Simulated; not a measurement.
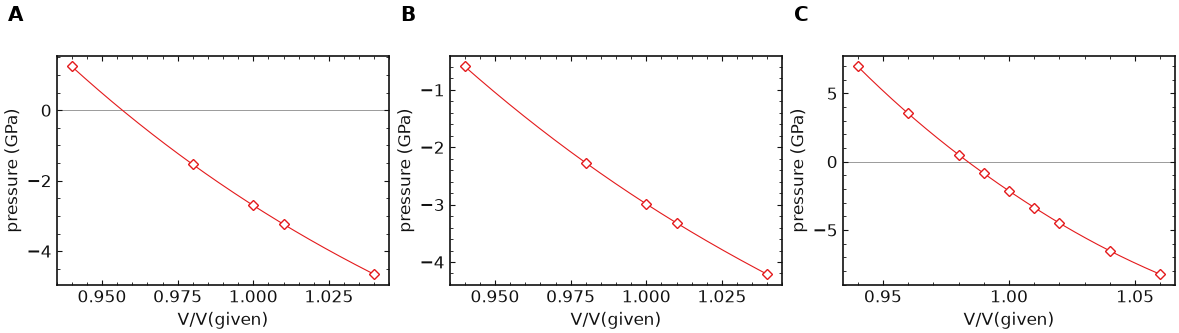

Each panel shows the pressure against V/V(given) for one of these solids: CdS, P6_3mc (No. 186), 25.0 Å³/atom; Li₂S, Fm-3m (No. 225), 15.5 Å³/atom; Sn₂Ir, Fm-3m (No. 225), 21.2 Å³/atom.

Calculation: periodic Kohn-Sham DFT of a crystal at fixed atoms, scaled to the stated factor times the given cell; pressure positive in compression, energy less spherical unpolarised free atoms. Level: LDA.

Match the panels to the solids.

Answer. A is CdS (pressure from −4.659 GPa to 1.244 GPa); B is Li₂S (pressure from −4.215 GPa to −0.591 GPa); C is Sn₂Ir (pressure from −8.2 GPa to 7.0 GPa).

For CdS, limits of the calculation: field gradient without spin-orbit coupling on heavy atoms; the atomic fractions, and in a volume scan the shape, are frozen while scaling, which makes layered, chain and framework solids too stiff.

For Li₂S, limits of the calculation: PAW files made with PBE; the volumes run don't bracket the minimum of the energy, so any equilibrium value is extrapolated.

For Sn₂Ir, limits of the calculation: no spin-orbit coupling on heavy atoms.

Run times: 19 timed runs behind this (inputs of 3 to 4 atoms) took 1.2 to 62 s of wall time each (median 22 s), on one thread of Arm Neoverse V1 or Arm Neoverse V2. Launch command: `dft run input.yaml --threads 1 --pin off --max-ram 4096MiB --backend cpu --events-out ev --progress --plain --runs-dir out`. The hosts were shared, and the program was a development build.
